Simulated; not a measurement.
System: CdCl₂, space group R-3m (No. 166).

Structure:
```
Cd Cl
1.0
     1.92670    1.11240    5.81920
    -1.92670    1.11240    5.81920
     0.00000   -2.22480    5.81920
Cd Cl
1 2
Direct
  0.00000 0.00000 0.00000
  0.75000 0.75000 0.75000
  0.25000 0.25000 0.25000
```

Computed with an electronic-structure code: periodic Kohn-Sham DFT of a crystal at fixed atoms, scaled to the stated factor times the given cell; pressure positive in compression, energy less spherical unpolarised free atoms. Level: PBEsol.

- method: all-electron LAPW
- relativity: scalar
- k mesh: 8×8×8
- occupations: Fermi–Dirac
- smearing width: 0.02 eV
- basis error target: 1 (meV/atom)
- nucleus: Gaussian

V(given) is 24.94 Å³/atom.

Describe the result: the energy less free atoms and pressure against V/V(given). The V/V(given) takes the values 0.96, 0.99, 1.02, 1.06.

The energy less free atoms rises from −2.7961 eV/atom at V/V(given) 0.96 to −2.7687 eV/atom at 1.06. The pressure falls from 0.641 GPa at V/V(given) 0.96 to −3.729 GPa at 1.06, and changes sign near 0.97.

| V/V(given) | energy less free atoms (eV/atom) | pressure (GPa) |
| --- | --- | --- |
| 0.96 | −2.7961 | 0.641 |
| 0.99 | −2.7953 | −0.955 |
| 1.02 | −2.7876 | −2.289 |
| 1.06 | −2.7687 | −3.729 |

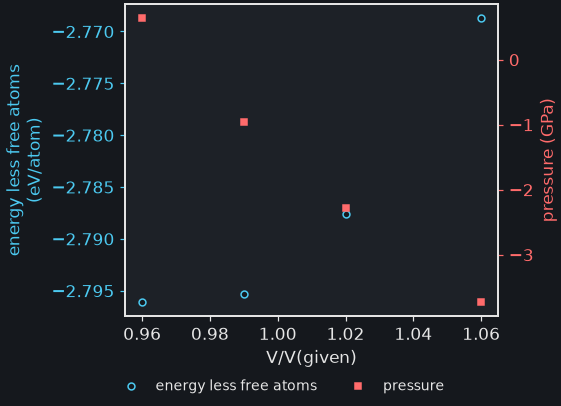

Limits of the calculation: the atomic fractions, and in a volume scan the shape, are frozen while scaling, which makes layered, chain and framework solids too stiff.

Timing: 4 timed runs behind this (inputs of 3 atoms) took 30 to 39 s of wall time each, on one thread of Intel Xeon Platinum 8488C (Sapphire Rapids). Launch command: `dft run input.yaml --threads 1 --pin off --max-ram 4096MiB --backend cpu --events-out ev --progress --plain --runs-dir out`. The hosts were shared, so the times are rough. The program was a development build.
